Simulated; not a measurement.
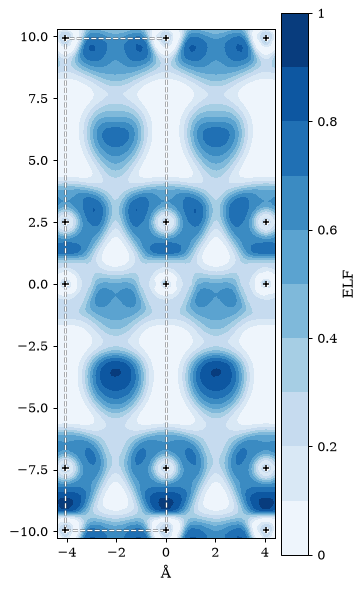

The ELF on a plane through atoms (crosses mark nuclei in the plane).

All numbers below come from DFT PBE, scalar-relativistic, plane waves, PAW.

Candidates:
A. InP, a = 5.96 Å, b = 5.96 Å, c = 5.96 Å, α = 90.00°, β = 90.00°, γ = 90.00°. Space group F-43m.
B. AlGaAs2, a = 4.06 Å, b = 4.06 Å, c = 19.87 Å, α = 90.00°, β = 90.00°, γ = 120.00°. Space group R3m; a cell that goes back to a database of computed crystals (as listed there, or changed since), not necessarily the ambient phase.
C. Si, a = 5.47 Å, b = 5.47 Å, c = 5.47 Å, α = 90.00°, β = 90.00°, γ = 90.00°. Space group Fd-3m; a cell that goes back to a database of computed crystals (as listed there, or changed since), not necessarily the ambient phase.

**Which system is this?**

Candidate B: AlGaAs2 on the (010) plane of the conventional cell, which holds Al, Ga and As. Al–As (2.48 Å): the ELF peaks at about 0.90 between the atoms (a shared electron pair). Ga–As (2.49 Å): the ELF peaks at about 0.80 between the atoms; a shared electron pair.

Cost: 3 timed runs behind this (PBE cell relaxation; inputs of 2 to 4 atoms) took 1.3 to 58 s of wall time each, on 2 to 8 threads of Arm Neoverse V2 or Intel Xeon Platinum 8259CL (Skylake/Cascade Lake). The hosts were shared, so the times are rough. The program was a development build.
